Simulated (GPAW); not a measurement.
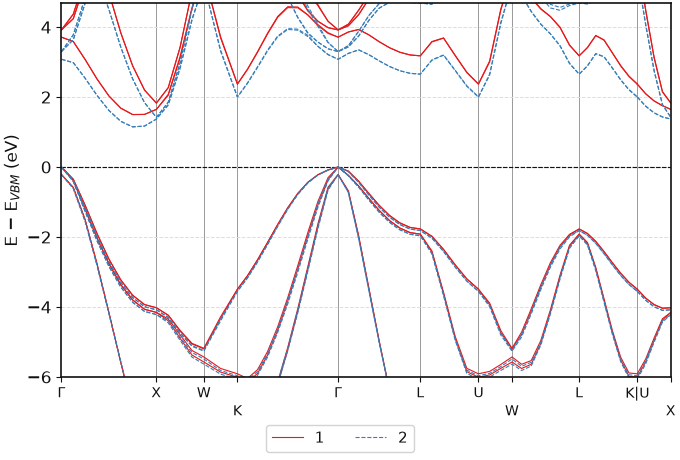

Band structures of zincblende BAs, space group F-43m, 2 atoms in the primitive cell (cubic a = 4.777 Å), by two methods on the same cell. Each is counted from its own valence-band top.

Question: Which curve is which? The methods: MS2+SOC, revPBE+SOC.

Answer: 1 is MS2+SOC; 2 is revPBE+SOC. MS2+SOC gives a gap of 1.50 eV along the path and revPBE+SOC gives a gap of 1.15 eV along the path.

Settings. MS2+SOC: GPAW PAW data sets (gpaw-data 1.2.1), spin-orbit coupling, no magnetisation, 8×8×8 k mesh, 800 eV cutoff, Fermi-Dirac smearing of 0.05 eV (GPAW). revPBE+SOC: the program's PAW data sets (release 1.2.1) made for this functional, spin-orbit coupling, no magnetisation, 8×8×8 k mesh, 800 eV cutoff, Fermi-Dirac smearing of 0.05 eV (GPAW 26.7.0).

The cell is at −0 GPa in MS2+SOC and 5 GPa in revPBE+SOC. Spin-orbit coupling was added after a scalar SCF, so levels and gaps hold it while energy, forces, pressure and moments don't. This program's spin-orbit splittings come out too wide for heavy elements. LDA, GGA and most meta-GGA functionals understate gaps. MS2+SOC: the PAW data sets were made with another functional.

Wall-clock times with 2 atoms in the input: revPBE band structure, 9.2 s on one thread of AMD EPYC 9R45 (Zen 5); MS2 band structure, 47 s on one thread of Intel Xeon Platinum 8559C (Emerald Rapids). Each time covers all that its run computed. The hosts were shared with other jobs, which can slow a run.
